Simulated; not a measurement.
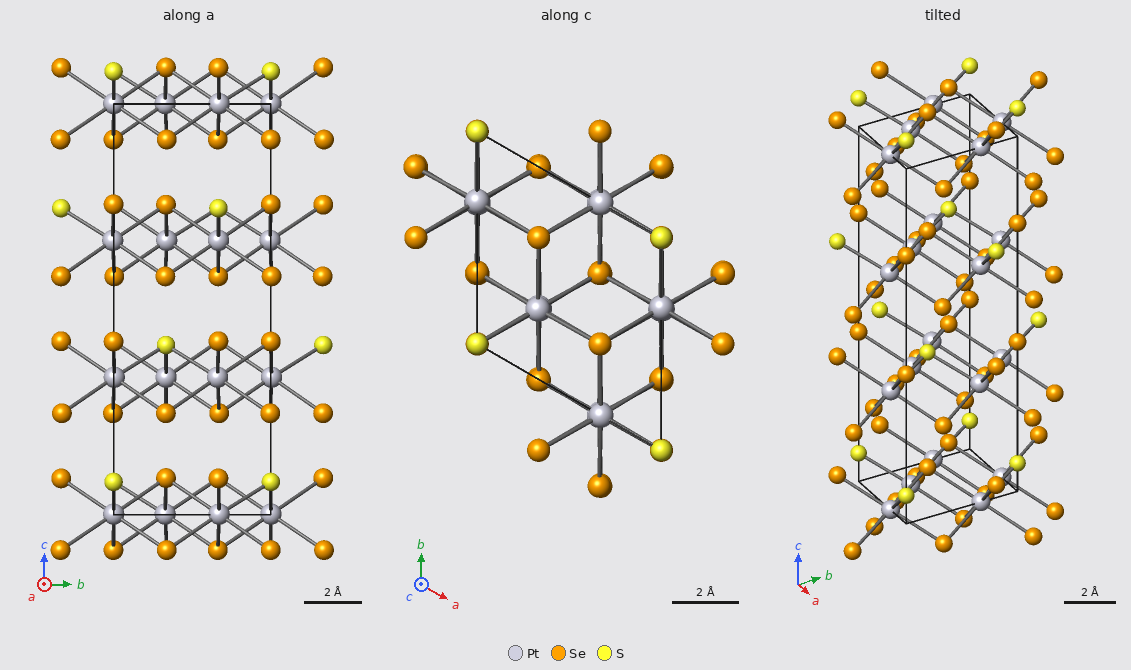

This ball-and-stick model is shown along the a axis, along the c axis and slightly off an axis. Atoms at the boundary of the conventional unit cell (the box) are drawn once for each face, edge or corner they touch. Some atoms of the next cells are drawn as well. Cell: a = 6.456 Å, b = 6.456 Å, c = 14.596 Å, α = 90.00°, β = 90.00°, γ = 120.00°.

Explain the picture.

The material is Pt₃Se₅S. The atoms follow space group R3 (No. 146); the Bravais lattice is rhombohedral (trigonal R). The cell comprises 3 formula units: 9 Pt, 15 Se, 3 S. The Pt atoms are each bonded to five Se and one S in a distorted octahedral arrangement (about 2.5 Å to Se, 2.4 Å to S). The Se atoms are each bonded to three Pt in a trigonal pyramidal arrangement at about 2.5 Å. S is surrounded by three Pt in a trigonal pyramidal arrangement at about 2.4 Å. The bonds build Pt3Se5S layers parallel to (001).

The starting point was a structure listed in the Materials Project, with elements exchanged, so it need not be a known form of the compound. The structure drawn was relaxed with DFT PBEsol, scalar-relativistic, plane waves, PAW.

Time and hardware: the PBEsol cell relaxation behind this (9 atoms in its input) needed 62 s on 2 threads of AMD EPYC 9R45 (Zen 5), with a peak memory of 0.85 GiB. Launch command: `dft run input.yaml --threads 2 --pin off --max-ram 5120MiB --backend cpu --events-out ev --progress --plain --runs-dir out`. The host was shared with other jobs. The program was a development build.
